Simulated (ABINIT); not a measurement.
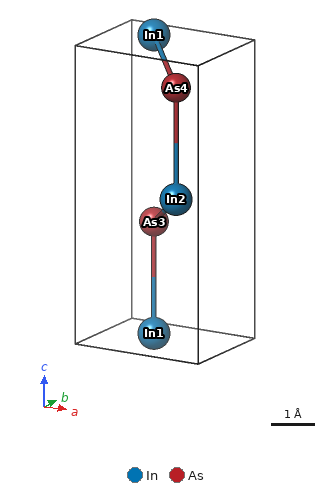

The structure (ball-and-stick view of the cell of the calculation, seen slightly off an axis; atoms are numbered from 1 in the order of the input). Near neighbours in the crystal (not all of them lie inside the picture): In has 4 As at 2.64 to 2.65 Å; As has 4 In at 2.64 to 2.65 Å.

**Positron calculation of InAs (part 1 of 2)**

The run: positron calculation of InAs (4 atoms in the cell). Method and program: Kohn-Sham DFT of a periodic cell, LDA, JTH PAW LDA v2.0 sp, no spin polarisation (ABINIT 10.8.3).

The structure derives from a Materials Project entry.

**The input**
```
# Datasets
ndtset 2

# Pseudopotentials
pp_dirpath "./"
pseudos "In.LDA_PW-JTH_sp.xml, As.LDA_PW-JTH_sp.xml"

# Structure
acell 3*1.0
rprim
     8.1473646477     0.0000000000     0.0000000000
    -4.0736823240     7.0558247588     0.0000000000
     0.0000000000     0.0000000000    13.3958633024
ntypat 2
znucl 49 33
natom 4
typat 1 1 2 2
xred
            1/3            2/3   0.0005881400
            2/3            1/3   0.5005881400
            1/3            2/3   0.3749118600
            2/3            1/3   0.8749118600

# Plane-wave basis
ecut 10.0
pawecutdg 20.0

# Exchange and correlation
ixc 7

# SCF cycle
nstep 80

# Output
iomode 3
prteig 0
prtebands 0
prtwf 0

# Dataset 1: electrons
kptopt1 1
ngkpt1 5 5 3
nshiftk1 1
shiftk1 0.0 0.0 0.0
nband1 12
occopt1 3
tsmear1 0.05 eV
tolvrs1 1.0e-10
prtden1 1

# Dataset 2: positron in the electrons' density
positron2 1
ixcpositron2 1
getden2 1
kptopt2 0
nkpt2 1
kpt2 0.0 0.0 0.0
nband2 1
occopt2 2
occ2 1.0
posocc2 1.0
toldfe2 1.0e-9
optforces2 0
optstress2 0
prtden2 0
```

Run on 1 thread of Arm Neoverse V1, 24 GiB of memory available, shared host.

Command:
```bash
abinit run.abi > log 2>&1
```

**What the program printed**
```
.Version 10.8.3 of ABINIT
 DATASET    1 : space group P6_3 m c (#186); Bravais hP (primitive hexag.)
================================================================================
 Values of the parameters that define the memory need for DATASET  1.
     intxc =       0    ionmov =       0      iscf =      17    lmnmax =      13
     lnmax =       5     mgfft =      40  mpssoang =       3    mqgrid =    3001
     natom =       4  nloc_mem =       2    nspden =       1   nspinor =       1
    nsppol =       1      nsym =      12    n1xccc =       1    ntypat =       2
    occopt =       3   xclevel =       1
       mpw =        1171          nfft =       23040          nkpt =          10
 PAW method is used; the additional fine FFT grid is defined by:
   mgfftf=        54    nfftf =     69984
================================================================================
================================================================================

 DATASET    2 : space group P6_3 m c (#186); Bravais hP (primitive hexag.)
================================================================================
 Values of the parameters that define the memory need for DATASET  2.
     intxc =       0    ionmov =       0      iscf =      17    lmnmax =      13
     lnmax =       5     mgfft =      40  mpssoang =       3    mqgrid =    3001
     natom =       4  nloc_mem =       2    nspden =       1   nspinor =       1
    nsppol =       1      nsym =      12    n1xccc =       1    ntypat =       2
    occopt =       2   xclevel =       1
       mpw =         565          nfft =       23040          nkpt =           1
 PAW method is used; the additional fine FFT grid is defined by:
   mgfftf=        54    nfftf =     69984
================================================================================
================================================================================

--------------------------------------------------------------------------------
------------- Echo of variables that govern the present computation ------------
--------------------------------------------------------------------------------
 -outvars: echo values of preprocessed input variables --------
            acell      1.0000000000E+00  1.0000000000E+00  1.0000000000E+00 Bohr
              amu      1.14820000E+02  7.49215900E+01
             ecut      1.00000000E+01 Hartree
           getden1          0
           getden2          1
              ixc           7
           jdtset        1    2
           kptopt1          1
           kptopt2          0
         kptrlatt        5    0    0      0    5    0      0    0    3
          kptrlen1     4.01875899E+01
          kptrlen2     3.00000000E+01
            natom           4
            nband1         12
            nband2          1
           ndtset           2
            ngfft          24      24      40
          ngfftdg          36      36      54
             nkpt1         10
             nkpt2          1
            nstep          80
             nsym          12
           ntypat           2
           occopt1          3
           occopt2          2
        optforces1          2
        optforces2          0
        optstress1          1
        optstress2          0
        pawecutdg      2.00000000E+01 Hartree
         positron1          0
         positron2          1
           prtden1          1
           prtden2          0
        prtebands           0
           prteig           0
            prtwf           0
            rprim      8.1473646477E+00  0.0000000000E+00  0.0000000000E+00
                      -4.0736823240E+00  7.0558247588E+00  0.0000000000E+00
                       0.0000000000E+00  0.0000000000E+00  1.3395863302E+01
           shiftk1     0.00000000E+00  0.00000000E+00  0.00000000E+00
           shiftk2     5.00000000E-01  5.00000000E-01  5.00000000E-01
          spgroup         186
           toldfe1     0.00000000E+00 Hartree
           toldfe2     1.00000000E-09 Hartree
           tolvrs1     1.00000000E-10
           tolvrs2     0.00000000E+00
           tsmear1     1.83746611E-03 Hartree
           tsmear2     1.00000000E-02 Hartree
            typat      1  1  2  2
           useylm           1
           xangst     -5.2917809539E-11  2.4891877760E+00  4.1691983482E-03
                       2.1556998488E+00  1.2445938880E+00  3.5485619859E+00
                      -5.2917809539E-11  2.4891877760E+00  2.6576697851E+00
                       2.1556998488E+00  1.2445938880E+00  6.2020625727E+00
            xcart     -1.0000016721E-10  4.7038831725E+00  7.8786430427E-03
                       4.0736823238E+00  2.3519415863E+00  6.7058102942E+00
                      -1.0000016721E-10  4.7038831725E+00  5.0222680270E+00
                       4.0736823238E+00  2.3519415863E+00  1.1720199678E+01
             xred      3.3333333333E-01  6.6666666667E-01  5.8814000000E-04
                       6.6666666667E-01  3.3333333333E-01  5.0058814000E-01
                       3.3333333333E-01  6.6666666667E-01  3.7491186000E-01
                       6.6666666667E-01  3.3333333333E-01  8.7491186000E-01
            znucl       49.00000   33.00000

================================================================================

 chkinp: Checking input parameters for consistency, jdtset=   1.

 chkinp: Checking input parameters for consistency, jdtset=   2.

================================================================================
== DATASET  1 ==================================================================

--- !DatasetInfo
iteration_state: {dtset: 1, }
dimensions: {natom: 4, nkpt: 10, mband: 12, nsppol: 1, nspinor: 1, nspden: 1, mpw: 1171, }
cutoff_energies: {ecut:  10.0, pawecutdg:  20.0, }
electrons: {nelect:   1.60000000E+01, charge:   0.00000000E+00, occopt:   3.00000000E+00, tsmear:   1.83746611E-03, }
meta: {optdriver: 0, ionmov: 0, optcell: 0, iscf: 17, paral_kgb: 0, }
...

 Exchange-correlation functional for the present dataset will be:
  LDA: Perdew-Wang 92 LSD fit to Ceperley-Alder data - ixc=7
  J.P.Perdew and Y.Wang, PRB 45, 13244 (1992)

 Real(R)+Recip(G) space primitive vectors, cartesian coordinates (Bohr,Bohr^-1):
 R(1)=  8.1473646  0.0000000  0.0000000  G(1)=  0.1227391  0.0708634  0.0000000
 R(2)= -4.0736823  7.0558248  0.0000000  G(2)=  0.0000000  0.1417269  0.0000000
 R(3)=  0.0000000  0.0000000 13.3958633  G(3)=  0.0000000  0.0000000  0.0746499
 Unit cell volume ucvol=  7.7007965E+02 bohr^3
 Angles (23,13,12)=  9.00000000E+01  9.00000000E+01  1.20000000E+02 degrees

 Coarse grid specifications (used for wave-functions):

 getcut: wavevector=  0.0000  0.0000  0.0000  ngfft=  24  24  40
         ecut(hartree)=     10.000   => boxcut(ratio)=   2.06933

 Fine grid specifications (used for densities):

 getcut: wavevector=  0.0000  0.0000  0.0000  ngfft=  36  36  54
         ecut(hartree)=     20.000   => boxcut(ratio)=   2.00236

--- Pseudopotential description ------------------------------------------------
- pspini: atom type   1  psp file is ./In.LDA_PW-JTH_sp.xml
 Pseudopotential format is: paw10
 basis_size (lnmax)=  5 (lmn_size= 13), orbitals=   0   0   1   1   2
 Spheres core radius: rc_sph= 2.90115454
 Shapefunction is SIN type: shapef(r)=[sin(pi*r/rshp)/(pi*r/rshp)]**2
 Radius for shape functions =  2.20905649
 Compensation charge density is not taken into account in XC energy/potential

- pspini: atom type   2  psp file is ./As.LDA_PW-JTH_sp.xml
 Pseudopotential format is: paw10
 basis_size (lnmax)=  4 (lmn_size=  8), orbitals=   0   0   1   1
 Spheres core radius: rc_sph= 2.10391912
 Shapefunction is BESSEL type: shapef(r,l)=aa(1,l)*jl(q(1,l)*r)+aa(2,l)*jl(q(2,l)*r)
 Radius for shape functions =  1.80731519
 Compensation charge density is not taken into account in XC energy/potential

   2.02165227E+03                                ecore*ucvol(ha*bohr**3)
--------------------------------------------------------------------------------

================================================================================

--- !BeginCycle
iteration_state: {dtset: 1, }
solver: {iscf: 17, nstep: 80, nline: 4, wfoptalg: 10, }
tolerances: {tolvrs: 1.00E-10, }
...

     iter   Etot(hartree)      deltaE(h)  residm     nres2
 ETOT  1  -17.287925135684    -1.729E+01 3.566E-02 1.204E+00
 ETOT  2  -17.318800495141    -3.088E-02 4.042E-03 1.338E-01
 ETOT  3  -17.317126094368     1.674E-03 7.055E-05 1.114E-02
 ETOT  4  -17.317093524277     3.257E-05 2.209E-05 6.620E-04
 ETOT  5  -17.317103554062    -1.003E-05 8.770E-06 7.372E-05
 ETOT  6  -17.317104177170    -6.231E-07 1.117E-05 5.439E-06
 ETOT  7  -17.317104253216    -7.605E-08 9.571E-06 2.829E-07
 ETOT  8  -17.317104257189    -3.972E-09 1.217E-05 1.370E-08
 ETOT  9  -17.317104257153     3.601E-11 1.026E-05 1.284E-09
 ETOT 10  -17.317104257139     1.374E-11 1.254E-05 1.663E-10
 ETOT 11  -17.317104257137     1.872E-12 1.024E-05 1.384E-11

 At SCF step   11       nres2   =  1.38E-11 < tolvrs=  1.00E-10 =>converged.

 Cartesian components of stress tensor (hartree/bohr^3)
  sigma(1 1)=  3.68757365E-05  sigma(3 2)=  0.00000000E+00
  sigma(2 2)=  3.68757365E-05  sigma(3 1)=  0.00000000E+00
  sigma(3 3)=  4.46325367E-05  sigma(2 1)=  7.32575378E-14

--- !ResultsGS
iteration_state: {dtset: 1, }
comment   : Summary of ground state results
lattice_vectors:
- [  8.1473646,   0.0000000,   0.0000000, ]
- [ -4.0736823,   7.0558248,   0.0000000, ]
- [  0.0000000,   0.0000000,  13.3958633, ]
lattice_lengths: [   8.14736,    8.14736,   13.39586, ]
lattice_angles: [ 90.000,  90.000, 120.000, ] # degrees, (23, 13, 12)
lattice_volume:   7.7007965E+02
convergence: {deltae:  1.872E-12, res2:  1.384E-11, residm:  1.024E-05, diffor: null, }
etotal    :  -1.73171043E+01
entropy   :   0.00000000E+00
fermie    :  -3.21897222E-02
cartesian_stress_tensor: # hartree/bohr^3
- [  3.68757365E-05,   7.32575378E-14,   0.00000000E+00, ]
- [  7.32575378E-14,   3.68757365E-05,   0.00000000E+00, ]
- [  0.00000000E+00,   0.00000000E+00,   4.46325367E-05, ]
pressure_GPa:  -1.1610E+00
xred      :
- [  3.3333E-01,   6.6667E-01,   5.8814E-04, In]
- [  6.6667E-01,   3.3333E-01,   5.0059E-01, In]
- [  3.3333E-01,   6.6667E-01,   3.7491E-01, As]
- [  6.6667E-01,   3.3333E-01,   8.7491E-01, As]
cartesian_forces: # hartree/bohr
- [ -4.95739176E-29,  -1.24026564E-28,   3.84621723E-04, ]
- [ -4.95739176E-29,   1.81269593E-28,   3.84621723E-04, ]
- [ -1.15672474E-28,  -1.62188583E-28,  -3.84621723E-04, ]
- [  2.14820309E-28,   1.04945554E-28,  -3.84621723E-04, ]
force_length_stats: {min:   3.84621723E-04, max:   3.84621723E-04, mean:   3.84621723E-04, }
...

 Integrated electronic density in atomic spheres:
 ------------------------------------------------
 Atom  Sphere_radius  Integrated_density
    1        2.90115          2.26315394
    2        2.90115          2.26315394
    3        2.10392          2.73278199
    4        2.10392          2.73278199

================================================================================

 ----iterations are completed or convergence reached----

 Mean square residual over all n,k,spin=   11.058E-08; max=  10.241E-06
 reduced coordinates (array xred) for    4 atoms
       0.333333333333      0.666666666667      0.000588140000
       0.666666666667      0.333333333333      0.500588140000
       0.333333333333      0.666666666667      0.374911860000
       0.666666666667      0.333333333333      0.874911860000
 rms dE/dt=  2.9747E-03; max dE/dt=  5.1775E-03; dE/dt below (all hartree)
    1       0.000000000000     -0.000000000000     -0.005127166565
    2       0.000000000000     -0.000000000000     -0.005127166565
    3       0.000000000000     -0.000000000000      0.005177513481
    4      -0.000000000000     -0.000000000000      0.005177513481

 cartesian coordinates (angstrom) at end:
    1     -0.00000000005292     2.48918777596605     0.00416919834819
    2      2.15569984875088     1.24459388798302     3.54856198594458
    3     -0.00000000005292     2.48918777596605     2.65766978513669
    4      2.15569984875088     1.24459388798302     6.20206257273307

 cartesian forces (hartree/bohr) at end:
    1     -0.00000000000000    -0.00000000000000     0.00038462172292
    2     -0.00000000000000     0.00000000000000     0.00038462172292
    3     -0.00000000000000    -0.00000000000000    -0.00038462172292
    4      0.00000000000000     0.00000000000000    -0.00038462172292
 frms,max,avg= 2.2206146E-04 3.8462172E-04   0.000E+00  0.000E+00 -1.879E-06 h/b
```
